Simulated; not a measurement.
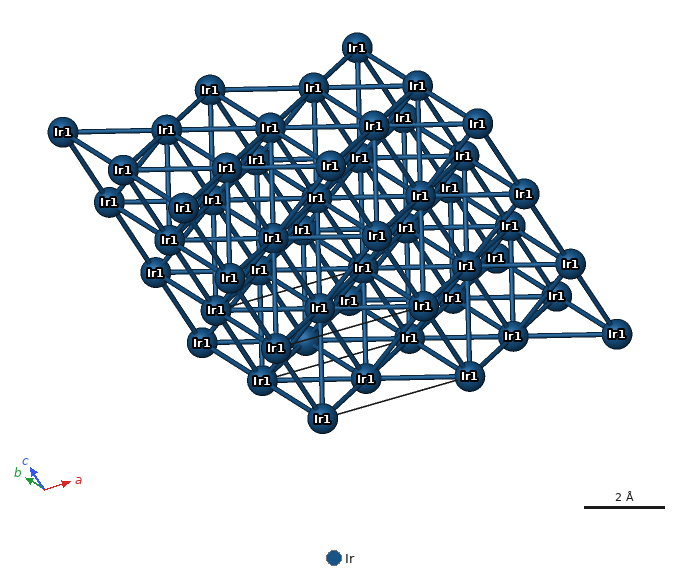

Fig. 1: The input geometry of run 1 (ball-and-stick view of the cell 2 times as large as that of the calculation, set on its symmetry axes, repeated 2 × 2 × 3, seen at an oblique angle; atoms are numbered from 1 in the order of the input). Near neighbours in the crystal (not all of them lie inside the picture): Ir has 12 Ir at 2.60 to 2.79 Å.

**Two runs on Ir**

System: Ir (C2/m, 1 atom in the cell).
Method of run 1: DFT, LDA, dispersion d4, plane waves, PAW, PAW set soft_1, no spin polarisation.

The structure derives from an entry of the Crystallography Open Database. Text and figures count atoms from 1; the logs count them from 0 in places.

**The input, run 1**
```yaml
crystal:
  lattice:
    - [-0.0698331319, 1.8355729238, 1.8355729238]
    - [1.8355729238, -0.0698331319, 1.8355729238]
    - [1.9054060557, 1.9054060557, -0.1396662639]
  atoms:
    - { symbol: Ir, position: [0.0, 0.0, 0.0] }
basis:
  ecutrho_ratio: 6
kpoints:
  mp_grid: { grid: [20, 20, 20] }
hamiltonian:
  xc: lda
  pseudopotentials: { kind: paw, paw: { folder: soft_1 } }
  dispersion: d4
scf:
  occupations: { method: gaussian, width: 0.15 }
output:
  forces: true
  eigenvalues: true
  stress: true
```

Launched with:
```bash
dft run input.yaml --threads 1 --pin off --max-ram 2048MiB --backend cpu --events-out ev --progress --plain --runs-dir out
```

Hardware: 1 thread of Intel Xeon @ 3.00GHz (Skylake/Cascade Lake), 12 GiB of memory available, shared host.

**Output, shortened to warnings, some set-up lines, iterations and results (run 1)**
```
Warning: [file] the record states the generating functional pbe (its physics header spells it `PBE`), which answers neither for hamiltonian.xc's functional nor for the lda family's — results may be inconsistent (PPs are generated against a specific XC)
Warning: the engine holds no damping parameters fitted to this dispersion correction and functional, so the run takes those fitted to pbe (hamiltonian.dispersion, under Limitations)
Basis set: ecut = 420 eV, 281 PW (Γ)
Symmetry: 4 space group operations
k-points: 2112 of 8000
Initial density: superposition of atomic densities (chi_scale 0.1, normalization cell)
[...]
SCF iter   1: F=—  HF=-11665.461947 eV  |F-HF|=—  |Δ(HF+E_count)|=         —  Δρ=5.00e-2  dr2=2.40e-1  ethr=3.10e-3  ⟨swp⟩=5.0  Hψ=141698  notcnv=0
SCF iter   2: F=—  HF=-11665.389423 eV  |F-HF|=—  |Δ(HF+E_count)|=   7.25e-2  Δρ=2.56e-2  dr2=5.80e-2  ethr=1.41e-3  ⟨swp⟩=2.0  Hψ=51817  notcnv=0  defer=587
SCF iter   3: F=—  HF=-11665.367758 eV  |F-HF|=—  |Δ(HF+E_count)|=   2.17e-2  Δρ=1.72e-3  dr2=1.17e-4  ethr=3.41e-4  ⟨swp⟩=2.0  Hψ=42860  notcnv=0  defer=587
SCF iter   4: F=—  HF=-11665.367961 eV  |F-HF|=—  |Δ(HF+E_count)|=   2.03e-4  Δρ=2.86e-4  dr2=6.70e-6  ethr=6.89e-7  ⟨swp⟩=2.1  Hψ=35707  notcnv=0  defer=587
SCF iter   5: F=—  HF=-11665.367956 eV  |F-HF|=—  |Δ(HF+E_count)|=   4.79e-6  Δρ=2.79e-5  dr2=4.62e-8  ethr=5.88e-10  ⟨swp⟩=4.7  Hψ=137318  notcnv=0
SCF iter   6: F=-11665.367956 eV  HF=-11665.367956 eV  |F-HF|=1.73e-9  |Δ(HF+E_count)|=   7.64e-9  Δρ=6.01e-6  dr2=2.83e-9  ethr=2.72e-10  ⟨swp⟩=2.0  Hψ=90558  notcnv=0
SCF 1 converged in 6 iterations: F = -11665.367956 eV  dr2 = 2.83e-9
SCF converged after 6 iterations
Free energy (F): -11665.367956 eV
Harris-Foulkes:  -11665.367956 eV  (|F-HF|=1.73e-9)
Internal energy: -11665.357697 eV  (E = F + TS)
E sigma→0 (E₀):  -11665.362826 eV
Entropy (-TS):   -0.010259 eV (-10.259 meV/atom)
Fermi energy:    26.197070 eV
--- Per-component energies (eV) ---
  E_band       = -77.282382
  E_kinetic    = 542.320930
  E_local      = -1082.123033  (includes V_loc(G=0)·N_el)
  E_nonlocal   = 197.158259
  E_hartree    = 404.904854
  E_xc         = -229.946052
  E_vxc        = -257.725757  (∫ρ·V_xc dr)
  E_paw        = -8994.292353  (= ΣΔE_a)
  E_vpaw       = -286.720654  (= ΣTr[D̂ρ^β])
  E_aug_tail   = 0.000090  (compensation charges beyond the density's cutoff)
  E_ewald      = -2502.847321
  E_disp       = -0.944754  (pairwise vdW)
  E_core_change = 0.411683  (= ΣΔE_core)
  E_smearing   = -0.010259  (= −TS)
  E_closure    = -0.000000  (closes the sum)
  Σ components = -11665.367956   (vs F -11665.367956, Δ=0.00e0)
--- Forces (eV/Å), atoms counted from 1 ---
  atom   1  Ir    -0.00000000    -0.00000000     0.00000000
  max |Σ_I F_I| component: 2.47e-32 eV/Å
--- Stress (GPa, compression-positive) ---
       -5.469733       0.489743      21.310340
        0.489743      -5.469733      21.310340
       21.310339      21.310339      -1.062588
  P = ⅓ Tr σ = -4.0007 GPa (-40.007 kbar)
```

The input of run 2 differs as follows (lines with − go, lines with + come):
```diff
-  ecutrho_ratio: 6
+  ecutwfc: 420
-  dispersion: d4
```

How does run 2 compare with run 1?

The total energies belong to different models, so their difference says nothing on which is more stable or more accurate. The pressure goes from −4.00 to 5.86 GPa. The number of SCF iterations is the same.

**Output, shortened to warnings, some set-up lines, iterations and results (run 2)**
```
Warning: [file] the record states the generating functional pbe (its physics header spells it `PBE`), which answers neither for hamiltonian.xc's functional nor for the lda family's — results may be inconsistent (PPs are generated against a specific XC)
Basis set: ecut = 420 eV, 281 PW (Γ)
Symmetry: 4 space group operations
k-points: 2112 of 8000
Initial density: superposition of atomic densities (chi_scale 0.1, normalization cell)
[...]
SCF iter   1: F=—  HF=-11664.517222 eV  |F-HF|=—  |Δ(HF+E_count)|=         —  Δρ=5.01e-2  dr2=2.40e-1  ethr=3.10e-3  ⟨swp⟩=5.0  Hψ=141488  notcnv=0
SCF iter   2: F=—  HF=-11664.444670 eV  |F-HF|=—  |Δ(HF+E_count)|=   7.26e-2  Δρ=2.56e-2  dr2=5.79e-2  ethr=1.41e-3  ⟨swp⟩=2.0  Hψ=51808  notcnv=0  defer=590
SCF iter   3: F=—  HF=-11664.423008 eV  |F-HF|=—  |Δ(HF+E_count)|=   2.17e-2  Δρ=1.72e-3  dr2=1.17e-4  ethr=3.41e-4  ⟨swp⟩=2.0  Hψ=42855  notcnv=0  defer=590
SCF iter   4: F=—  HF=-11664.423213 eV  |F-HF|=—  |Δ(HF+E_count)|=   2.05e-4  Δρ=2.87e-4  dr2=6.75e-6  ethr=6.86e-7  ⟨swp⟩=2.2  Hψ=36358  notcnv=0  defer=590
SCF iter   5: F=—  HF=-11664.423208 eV  |F-HF|=—  |Δ(HF+E_count)|=   4.84e-6  Δρ=2.80e-5  dr2=4.49e-8  ethr=5.88e-10  ⟨swp⟩=4.8  Hψ=138787  notcnv=0
SCF iter   6: F=-11664.423208 eV  HF=-11664.423208 eV  |F-HF|=1.48e-9  |Δ(HF+E_count)|=   6.91e-9  Δρ=5.76e-6  dr2=2.36e-9  ethr=2.64e-10  ⟨swp⟩=2.1  Hψ=90491  notcnv=0
SCF 1 converged in 6 iterations: F = -11664.423208 eV  dr2 = 2.36e-9
SCF converged after 6 iterations
Free energy (F): -11664.423208 eV
Harris-Foulkes:  -11664.423208 eV  (|F-HF|=1.48e-9)
Internal energy: -11664.412949 eV  (E = F + TS)
E sigma→0 (E₀):  -11664.418078 eV
Entropy (-TS):   -0.010259 eV (-10.259 meV/atom)
Fermi energy:    26.197074 eV
--- Per-component energies (eV) ---
  E_band       = -77.282300
  E_kinetic    = 542.320887
  E_local      = -1082.123127  (includes V_loc(G=0)·N_el)
  E_nonlocal   = 197.158212
  E_hartree    = 404.904750
  E_xc         = -229.946051
  E_vxc        = -257.725757  (∫ρ·V_xc dr)
  E_paw        = -8994.292323  (= ΣΔE_a)
  E_vpaw       = -286.720655  (= ΣTr[D̂ρ^β])
  E_aug_tail   = 0.000340  (compensation charges beyond the density's cutoff)
  E_ewald      = -2502.847321
  E_core_change = 0.411683  (= ΣΔE_core)
  E_smearing   = -0.010259  (= −TS)
  E_closure    = -0.000000  (closes the sum)
  Σ components = -11664.423208   (vs F -11664.423208, Δ=0.00e0)
--- Forces (eV/Å), atoms counted from 1 ---
  atom   1  Ir     0.00000000     0.00000000     0.00000000
  max |Σ_I F_I| component: 2.47e-32 eV/Å
--- Stress (GPa, compression-positive) ---
        4.386799       0.458278      21.344914
        0.458278       4.386799      21.344914
       21.344914      21.344914       8.794482
  P = ⅓ Tr σ = 5.8560 GPa (58.560 kbar)
```

**The two runs side by side**

```tsv
quantity	run 1	run 2
outcome	converged	converged
free energy per atom (eV)	−11665.3680	−11664.4232
energy per atom, smearing taken to zero (eV)	−11665.3628	−11664.4181
gap on the mesh (eV)	0.00	0.00
pressure (GPa)	−4.00	5.86
largest force (eV/Å)	0.000	0.000
SCF iterations	6	6
irreducible k-points	2112	2112
plane waves at Γ	281	281
wall time (shared host)	22 s	22 s
```

For both runs: Spin–orbit coupling is left out, which matters for Ir. For run 1: Warnings: the PAW datasets were made with another functional; the dispersion correction has no parameters fitted for this combination and takes those fitted for PBE. For run 2: Warnings: the PAW datasets were made with another functional.
